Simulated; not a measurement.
System: Ge₂Sb₂Te₅, space group P-3m1 (No. 164).

Starting cell:
```xyz
9
Lattice="-4.2017 0.0000 0.0000 -2.1009 -3.6388 0.0000 0.0000 0.0000 17.1061" Properties=species:S:1:pos:R:3 pbc="T T T"
Ge   -6.3026   -3.6388   14.3367
Ge    0.0000    0.0000    2.7693
Sb   -2.1009   -1.2129   10.5492
Sb   -4.2017   -2.4259    6.5569
Te    0.0000    0.0000    8.5530
Te   -2.1009   -1.2129    4.8078
Te   -4.2017   -2.4259   12.2983
Te   -2.1009   -1.2129   15.7493
Te   -4.2017   -2.4259    1.3568
```

Method: rigid opening of a crystal across a plane by lengthening cell vector c along the normal, one cut a cell, unrelaxed, by plane-wave density functional theory with PAW datasets, free energies less that of the undisturbed cell; scalar-relativistic. Level: PBEsol, no spin polarisation.

wave cutoff 420 eV; k mesh 11×11×3; occupations Gaussian; smearing width 0.15 eV; k shift (0, 0, 0) (mesh steps); start relaxed; height of the cut 0 (fraction of cell vector c).

Describe the result: the separation energy against opening. The opening takes the values −0.30, 0.00, 0.25, 0.50, 0.75, 1.00, 1.50, 2.00, 3.00, 4.50, 6.00 Å.

The energy levels off at about 179 mJ/m², the work of separating the two rigid halves, or 89.6 mJ/m² for each new face on average. The energy rises on both sides of the starting structure, which is therefore a minimum along this path. The separation energy is 37.1 mJ/m² at opening −0.30 Å and 179.2 mJ/m² at 6.00 Å; the lowest computed point is at opening 0.00 Å (0.0 mJ/m²). The greatest sampled traction is 1.26 GPa.

```json
{"opening (Å)": "-0.30", "separation energy (mJ/m²)": "37.1"}
{"opening (Å)": "0.00", "separation energy (mJ/m²)": "0.0"}
{"opening (Å)": "0.25", "separation energy (mJ/m²)": "14.2"}
{"opening (Å)": "0.50", "separation energy (mJ/m²)": "43.1"}
{"opening (Å)": "0.75", "separation energy (mJ/m²)": "74.1"}
{"opening (Å)": "1.00", "separation energy (mJ/m²)": "101.4"}
{"opening (Å)": "1.50", "separation energy (mJ/m²)": "140.5"}
{"opening (Å)": "2.00", "separation energy (mJ/m²)": "161.6"}
{"opening (Å)": "3.00", "separation energy (mJ/m²)": "175.4"}
{"opening (Å)": "4.50", "separation energy (mJ/m²)": "178.7"}
{"opening (Å)": "6.00", "separation energy (mJ/m²)": "179.2"}
```

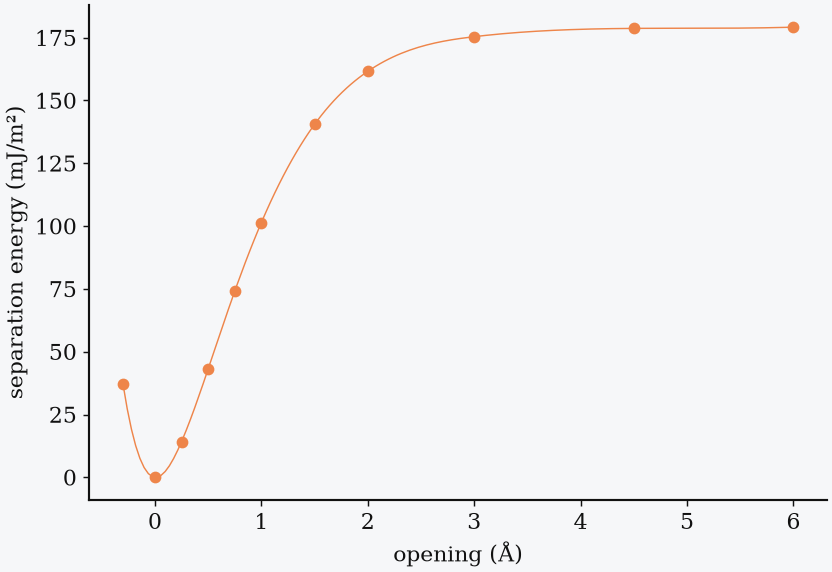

Note: odd k mesh can miss points on the zone edge.

Cost: 11 of the runs behind this (PBEsol single point; inputs of 9 atoms) needed 23 to 34 s of wall time each (median 27 s), on 2 threads of Intel Xeon Platinum 8375C (Ice Lake). Launch command: `dft run input.yaml --threads 2 --pin off --max-ram 5120MiB --backend cpu --events-out ev --progress --plain --runs-dir out`. The hosts were shared, so the times are rough. The program was a development build.
